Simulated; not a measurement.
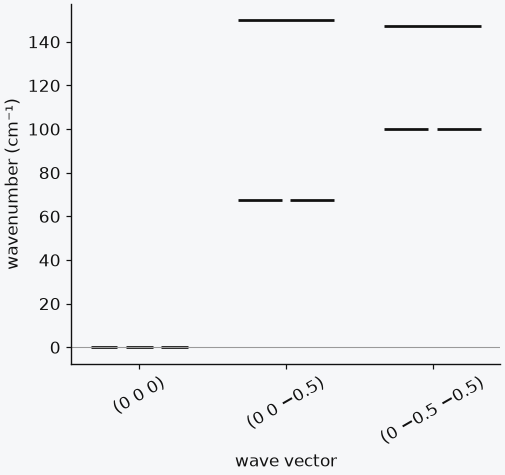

The figure shows the phonon frequencies at several wave vectors (in fractions of the reciprocal vectors of the given cell). Imaginary frequencies are drawn as negative.

Method: harmonic phonon frequencies at the irreducible points of a q mesh with atoms at rest in the given cell, q in fractions of the reciprocal cell vectors, no long-range term at q = 0, imaginary frequencies are negative, the first points where there are many; plane waves with PAW datasets. Level: PBE, no spin polarisation.

Q: For which of these solids was it computed?
A. GeS₂, P4_2/nmc (No. 137), 26.8 Å³/atom
B. Ag, Fm-3m (No. 225), 18.2 Å³/atom
C. Ti, Fm-3m (No. 225), 17.8 Å³/atom

A: B, Ag: modes from 0.0 to 149.8 cm⁻¹. The others give: Ti, modes from 0.0 to 194.8 cm⁻¹; GeS₂, modes from 0.0 to 444.8 cm⁻¹.

For Ag, limits of the calculation: metal sensitive to the k mesh.

For GeS₂, limits of the calculation: response not fully shown to be converged on the k mesh; phonon interpolation lacks quadrupole term; vibrations at or below zero; weakly bound, no dispersion correction.

For Ti, limits of the calculation: metal sensitive to the k mesh.

Run times: 3 timed runs behind this (PBE phonon) needed 78 s to 16 min of wall time each, on 1 to 4 threads of various AMD EPYC and Intel Xeon processors. Launch command of the longest: `dft run input.yaml --threads 4 --pin off --max-ram 12288MiB --backend cpu --events-out ev --progress --plain --runs-dir out`. The hosts were shared, and the program was a development build.
